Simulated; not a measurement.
Consider TiO.

```
Ti O
1.0
     2.78860    0.00000    0.00000
     0.00000    4.82999    0.00000
     0.00000    0.00000    2.79376
Ti O
2 2
Direct
  0.21070 0.16667 0.99091
  0.78930 0.66667 0.00909
  0.27344 0.50000 0.50576
  0.72656 0.00000 0.49424
```

Space group P2₁; not relaxed (largest force 1.6 eV/Å); computed without spin polarisation; PAW files of the earlier set (soft_1).

These are results of DFT PBEsol, scalar-relativistic, plane waves, PAW, not measurements.

### Predict the valence pseudo-density and electron localisation function between the atoms.

Ti–O (2.10 Å): the density is about 0.49 e/Å³ at the midpoint; the ELF peaks at about 0.80 in the valence shell of O, 0.6 Å from its nucleus, and is about 0.10 at the midpoint: no localised pair shows between them.
Ti–O (2.17 Å): ρ is about 0.4 e/Å³ halfway; the ELF peaks at about 0.80 in the valence shell of O, 0.6 Å from its nucleus, and is about 0.10 at the midpoint: no localised pair shows between them.
The ELF has a maximum of about 0.80 in the space between the atoms, on no atom or two-centre bond.

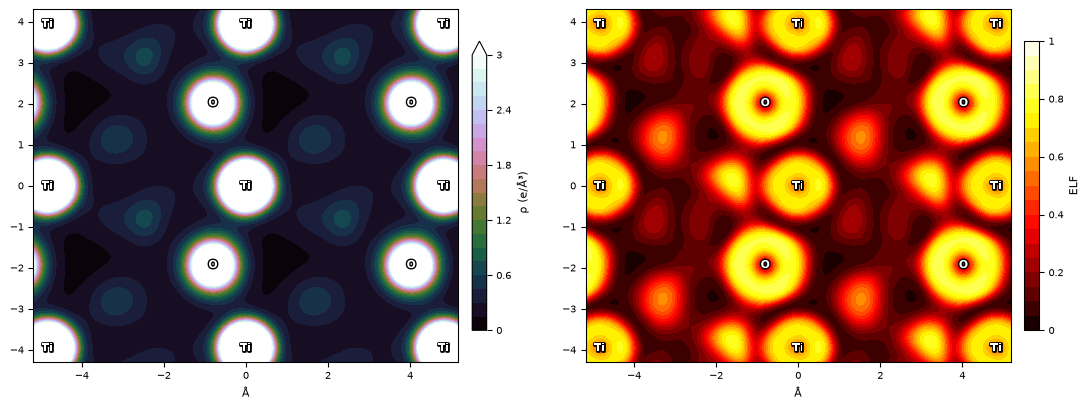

Computed valence pseudo-density and electron localisation function on the (101̄) plane of the conventional cell, in this order. Atoms just off the plane (Ti, 0.9 Å away and O, 0.9 Å away) can leave unmarked features too.

Time and hardware: the PBEsol single point behind this (4 atoms in its input) needed 37 s (wall time) on 4 threads of AMD EPYC 7R43 (Zen 3), with a peak memory of 1.1 GiB. Command: `dft run input.yaml --threads 4 --pin off --max-ram 8192MiB --backend cpu --events-out ev --progress --plain --runs-dir out`. The host was shared with other jobs. The program was a development build.
